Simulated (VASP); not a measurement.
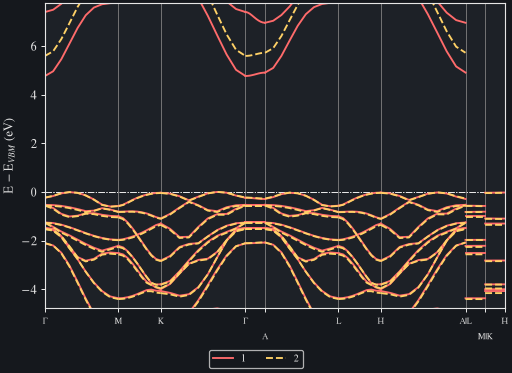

Band structures of Al₂O₃, space group P-6m2, 5 atoms in the cell (a = 2.884 Å, c = 9.337 Å (hexagonal axes)), by two methods on the same cell. Each is counted from its own valence-band top.

Q: Which curve is which? The methods: r2SCAN, PBE.

A: 1 is PBE; 2 is r2SCAN. PBE gives a gap of 4.77 eV along the path and r2SCAN gives a gap of 5.59 eV along the path.

Settings. PBE: VASP PAW PBE potentials, release 64 (Al, O), no spin polarisation, no spin-orbit coupling, 8×8×3 k mesh, 900 eV cutoff, Fermi-Dirac smearing of 0.05 eV (VASP 6.6.1). r2SCAN: VASP PAW PBE potentials, release 64 (Al, O), no spin polarisation, no spin-orbit coupling, 12×12×4 k mesh, 520 eV cutoff, Gaussian smearing of 0.02 eV (VASP).

Bands are joined in order of energy. The cell is at −5 GPa in r2SCAN and 0 GPa in PBE. LDA, GGA and most meta-GGA functionals understate gaps. The usual form of Al2O3 is corundum. r2SCAN: the PAW data sets were made with another functional.

Wall times with 5 atoms in the input: PBE band structure, 73 s on one MPI rank of Intel Xeon 6975P-C (Granite Rapids); r2SCAN band structure, 3.1 min on 2 MPI ranks of Intel Xeon Platinum 8559C (Emerald Rapids). This isn't a like-for-like benchmark. The hosts were shared with other jobs.
